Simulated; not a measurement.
Band edges of a single layer of PtS$_{2}$ (space group of the slab cell P-3m1).

```
Pt S
1.0
     3.54320    0.00000    0.00000
    -1.77160    3.06850    0.00000
     0.00000    0.00000   15.51940
Pt S
1 2
Direct
  0.00000 0.00000 0.50000
  0.33333 0.66667 0.58117
  0.66667 0.33333 0.41883
```

Theory: DFT PBE, scalar-relativistic, plane waves, PAW; levels and slopes on a dense k mesh at the converged density. No spin polarisation. k mesh for the levels: 54×54×1. Cell and positions as given, without relaxation.

Masses come from a second pass at points close to the extrema; at the energies drawn a band may no longer be parabolic.

The gap is indirect, 1.79 eV at this level of theory (semilocal functionals give gaps that are too small, and can reorder valleys that lie close). Another valley lies within 0.05 eV of an edge.

Valence band: six equivalent maxima on the Γ–M line, nearly flat in one direction, with mass 0.84 mₑ across; six equivalent maxima on the K–Γ line, 0.01 eV below the edge, principal masses 0.61 and 1.25 mₑ. Band 15 forms the valence edge; band 14 begins 0.10 eV lower (on the K–Γ line).
Conduction band: six equivalent minima on the Γ–M line, principal masses 0.27 and 0.68 mₑ; six equivalent minima on the K–Γ line, 0.09 eV above the edge, principal masses 0.36 and 1.43 mₑ. Band 16 forms the conduction edge.

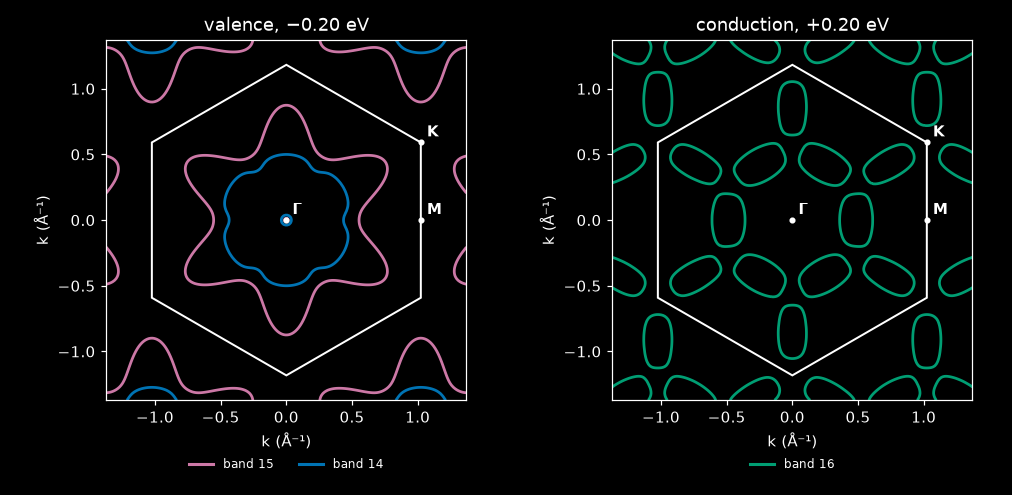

Constant-energy contours near the two band edges, measured from each edge.

Spin-orbit coupling, left out here, can change the gap, its kind, the place of the band edges and the masses, since the compound holds Pt.

Cost: 14 s on 2 threads of Intel(R) Xeon(R) 6975P-C (Granite Rapids), on a shared host, peak memory 0.77 GiB.
